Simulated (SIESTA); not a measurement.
# Energy of N along an even scaling of the cell

System: N (Pa-3, 8 atoms in the cell).
Method: Kohn-Sham DFT of a periodic cell, LDA, PseudoDojo 0.4 standard, converted to PSML, no spin polarisation (SIESTA 5.4.2).

The 7 runs differ only in the geometry, by an even scaling of the cell at fixed fractional positions. The structure derives from a Materials Project entry.

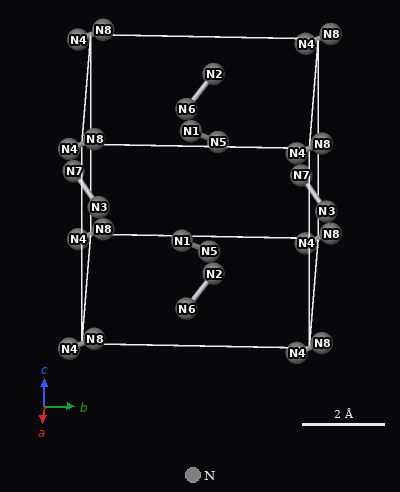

Figure 1. The structure of run 4 (ball-and-stick view of the cell of the calculation, seen at an oblique angle; atoms are numbered from 1 in the order of the input). An atom can appear more than once, as a periodic image.

## Input of run 4
```
SystemName                      N
SystemLabel                     N
NumberOfSpecies                 1
NumberOfAtoms                   8
%block ChemicalSpeciesLabel
  1   7 N
%endblock ChemicalSpeciesLabel

LatticeConstant                 1.0 Ang
%block LatticeVectors
     5.5605176600     0.0000000000     0.0000000000
     0.0000000000     5.5605176600     0.0000000000
     0.0000000000     0.0000000000     5.5605176600
%endblock LatticeVectors
AtomicCoordinatesFormat         Fractional
%block AtomicCoordinatesAndAtomicSpecies
     0.0573973300     0.4426026700     0.5573973300  1  N
     0.4426026700     0.5573973300     0.0573973300  1  N
     0.5573973300     0.0573973300     0.4426026700  1  N
     0.9426026700     0.9426026700     0.9426026700  1  N
     0.9426026700     0.5573973300     0.4426026700  1  N
     0.5573973300     0.4426026700     0.9426026700  1  N
     0.4426026700     0.9426026700     0.5573973300  1  N
     0.0573973300     0.0573973300     0.0573973300  1  N
%endblock AtomicCoordinatesAndAtomicSpecies

%block kgrid.MonkhorstPack
    4   0   0  0.0
    0   4   0  0.0
    0   0   4  0.0
%endblock kgrid.MonkhorstPack
XC.Functional                   LDA
XC.Authors                      PW92
PAO.BasisSize                   DZP
PAO.EnergyShift                 0.003 Ry
Mesh.Cutoff                     800 Ry
OccupationFunction              FD
ElectronicTemperature           0.05 eV
MaxSCFIterations                120
SCF.MustConverge                false
SCF.Mixer.Method                Pulay
SCF.Mixer.Weight                0.25
SCF.Mixer.History               8
SCF.DM.Tolerance                5.0e-05
SCF.H.Tolerance                 1.0e-03 eV
WriteForces                     true
Charge.Mulliken                 end
```

Command:
```bash
siesta N.fdf > N.out 2>&1
```

Lattice vectors (Å) and fractional positions of run 4:
```
   5.560518    0.000000    0.000000
   0.000000    5.560518    0.000000
   0.000000    0.000000    5.560518
N   0.057397  0.442603  0.557397
N   0.442603  0.557397  0.057397
N   0.557397  0.057397  0.442603
N   0.942603  0.942603  0.942603
N   0.942603  0.557397  0.442603
N   0.557397  0.442603  0.942603
N   0.442603  0.942603  0.557397
N   0.057397  0.057397  0.057397
```

Run 5 differs from it as follows:
```diff
-     5.5605176600     0.0000000000     0.0000000000
-     0.0000000000     5.5605176600     0.0000000000
-     0.0000000000     0.0000000000     5.5605176600
+     5.5973433535     0.0000000000     0.0000000000
+     0.0000000000     5.5973433535     0.0000000000
+     0.0000000000     0.0000000000     5.5973433535
```

## Results, with one run withheld

| run | volume per atom (Å³) | free energy per atom, from the lowest run given (meV) | pressure (GPa) | gap on the mesh (eV) |
| --- | --- | --- | --- | --- |
| 1 | 20.201 | 51.66 | 8.58 | 7.36 |
| 2 | 20.631 | 31.50 | 6.49 | 7.31 |
| 3 | 21.061 | 16.71 | 4.58 | 7.25 |
| 4 | 21.491 | 6.80 | 2.84 | 7.20 |
| 5 | 21.921 | ? | ? | ? |
| 6 | 22.351 | 0.00 | −0.20 | 7.10 |
| 7 | 22.780 | 2.35 | −1.53 | 7.05 |

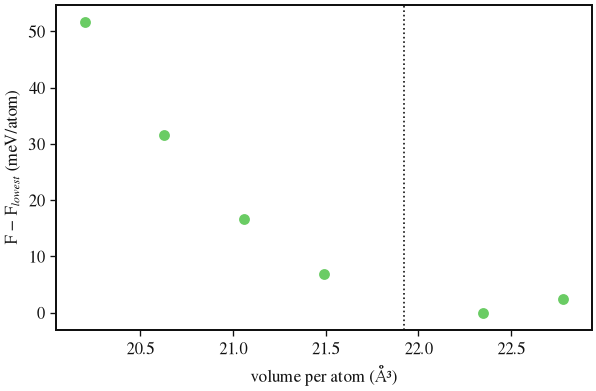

Figure 2. Free energy per atom of the runs given; the dotted line marks run 5.

What should run 5 give?

A cubic polynomial in V^(−2/3) (the Birch–Murnaghan form), fitted to the 6 runs given, misses them by under 0.01 meV per atom. With x = V^(−2/3) − 0.12979 Å⁻², it reads F = 8.7848 + 5001.5 x + 7.0528e+05 x² − 9.1354e+05 x³ (meV per atom). At run 5 it gives 1.36 meV per atom, and the run itself gives 1.36. The slope of the fit gives a pressure −dF/dV of 1.24 GPa there, and the run prints 1.25 GPa. The fit has its minimum at 22.287 Å³ per atom, where V d²F/dV² gives 72.8 GPa. Cell shape and fractional positions are held, so this is the stiffness under even scaling; the relaxed bulk modulus wasn't computed and can be far lower in a crystal of layers, chains or molecules like this one. The gap on the mesh goes, without turning, from 7.36 eV in run 1 to 7.05 eV in run 7; run 5 has 7.15 eV. These are gaps of this functional on this mesh, which can miss the band edges; they aren't the measured gap.

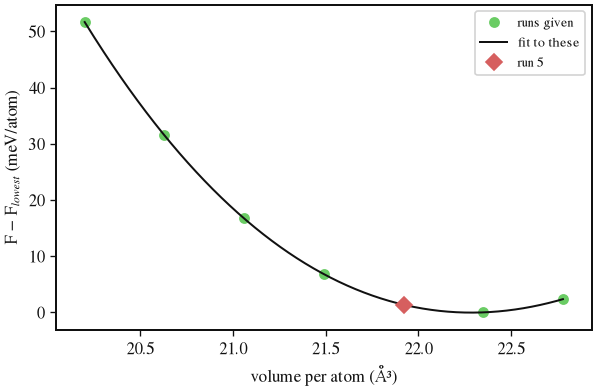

Figure 3. The fit and the withheld run.

## Some lines of the output (run 5)
```
[...]
outcell: Cell volume (Ang**3)        :    175.3662
stepf: Fermi-Dirac step function
siesta: Etot    =     -2249.131580
siesta: FreeEng =     -2249.131580
        iscf     Eharris(eV)        E_KS(eV)     FreeEng(eV)     dDmax    Ef(eV) dHmax(eV)
siesta: E_KS(eV) =            -2249.4500
siesta: E_KS - E_eggbox =     -2249.4500
siesta: Etot    =     -2249.450030
siesta: FreeEng =     -2249.450030
siesta:         Fermi =      -5.208103
siesta: Cell volume =        175.366181 Ang**3
    Orbital volume contribution        =           3.113682 eV
```

Notes: Points of doubt noted for this run: mulliken charges of long orbitals. With a small basis of atomic orbitals these values can differ much from converged plane-wave results.

Timing: 7 timed runs behind this (LDA single point; inputs of 8 atoms) needed 23 to 27 s of wall time each (median 25 s), on one thread of Intel Xeon 6975P-C (Granite Rapids). Launch command of the longest: `siesta < N.fdf > N.out 2>&1`. The hosts were shared, so the times are rough.
